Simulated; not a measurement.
System: CoO, space group Fm-3m (No. 225).

The given structure:
```
CELL_PARAMETERS angstrom
0.00000 2.13150 2.13150
2.13150 0.00000 2.13150
2.13150 2.13150 0.00000
ATOMIC_POSITIONS crystal
Co 0.00000 0.00000 0.00000
O 0.50000 0.50000 0.50000
```

Method: all atoms of one element of a crystal moved along a line, all else fixed, by plane-wave density functional theory with PAW datasets, free energies less that of the undisturbed cell, pressure positive in compression; scalar-relativistic. Level: PBEsol, collinear spin.

- wave cutoff: 420 eV
- k mesh: 20×20×20
- occupations: Gaussian
- smearing width: 0.15 eV
- k shift: (0, 0, 0) (mesh steps)
- start: as given
- moved element: Co
- direction: (0, −0.7071, −0.7071) (Cartesian unit vector)

Predict the energy change, force along the direction (sum over moved atoms) and pressure against displacement. The displacement takes the values −0.500, −0.250, 0.000, 0.375 Å.

The energy rises on both sides of the starting structure, which is therefore the lowest of these points. The energy change is 0.2699 eV/cell at displacement −0.500 Å and 0.1004 eV/cell at 0.375 Å; the lowest computed point is at displacement 0.000 Å (0.0000 eV/cell), and no other minimum shows. The force along the direction (sum over moved atoms) falls from 1.79 eV/Å at displacement −0.500 Å to −0.95 eV/Å at 0.375 Å, and changes sign near 0.00 Å. The pressure goes from 8.2 GPa at displacement −0.500 Å to −0.6 GPa at 0.375 Å, not monotonically, with a low of −10.8 GPa at 0.000 Å, and changes sign near −0.36 Å.

```tsv
displacement (Å)	energy change (eV/cell)	force along the direction (sum over moved atoms) (eV/Å)	pressure (GPa)
-0.500	0.2699	1.79	8.2
-0.250	0.0229	0.35	-6.4
0.000	0.0000	0.00	-10.8
0.375	0.1004	-0.95	-0.6
```

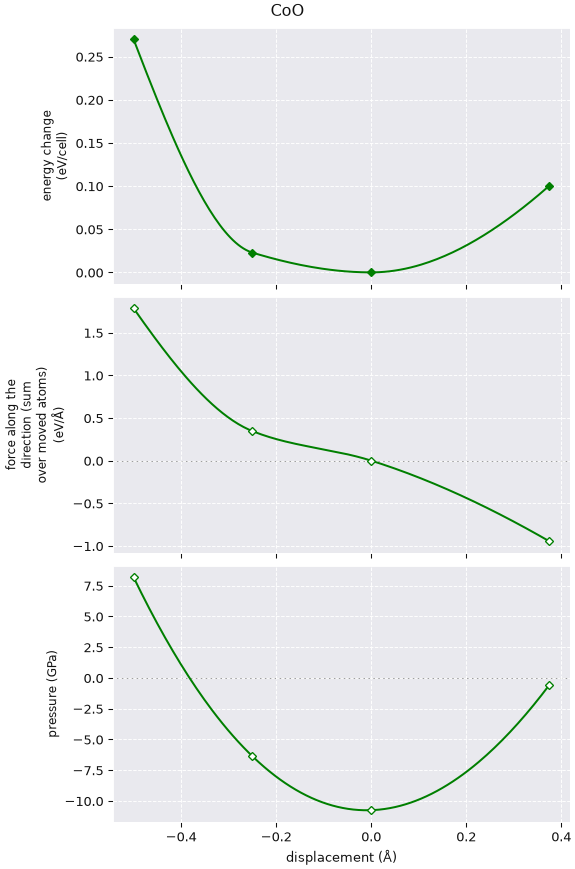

Note: reference crystal is not relaxed; state may not be the lowest.

Time and hardware: 4 of the runs behind this (PBEsol single point; inputs of 2 atoms) needed 21 s to 2.6 min of wall time each, on one thread of Intel Xeon Platinum 8259CL (Skylake/Cascade Lake). Launch command: `dft run input.yaml --threads 1 --pin off --max-ram 2560MiB --backend cpu --events-out ev --progress --plain --runs-dir out`. The hosts were shared, so the times are rough. The program was a development build.
